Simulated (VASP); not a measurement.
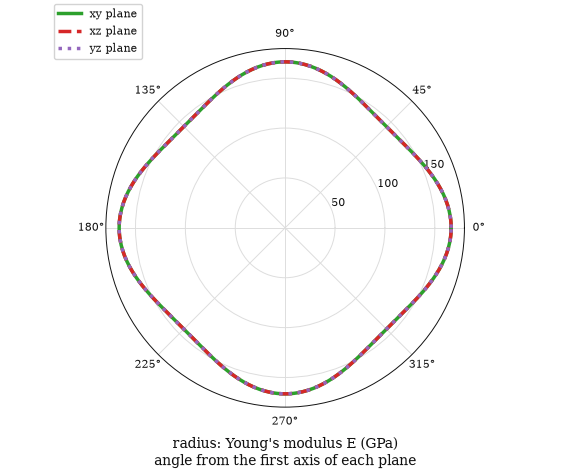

Plotted: Young's modulus as a function of direction in the xy, xz and yz planes.

Calculation (VASP 6.6.1): plane-wave DFT, no spin polarisation; elastic constants in Voigt order on the axes of the given cell. Level: PBEsol.

> For which of these solids was it computed?
A. SrO, Fm-3m (No. 225), 16.9 Å³/atom
B. CdS, P6_3mc (No. 186), 24.9 Å³/atom
C. NbB₂, P6/mmm (No. 191), 9.1 Å³/atom

A, SrO: E along x, y, z: 166, 166, 166 GPa. The others give: CdS, E along x, y, z: 49.4, 49.4, 66 GPa; NbB₂, E along x, y, z: 559, 559, 375 GPa.

Timing: 3 timed runs behind this (inputs of 2 to 4 atoms) needed 7.1 min to 2 h of wall time each, on 1 to 4 MPI ranks of AMD EPYC 7R13 (Zen 3) or AMD EPYC 9R45 (Zen 5). The hosts were shared, so the times are rough.
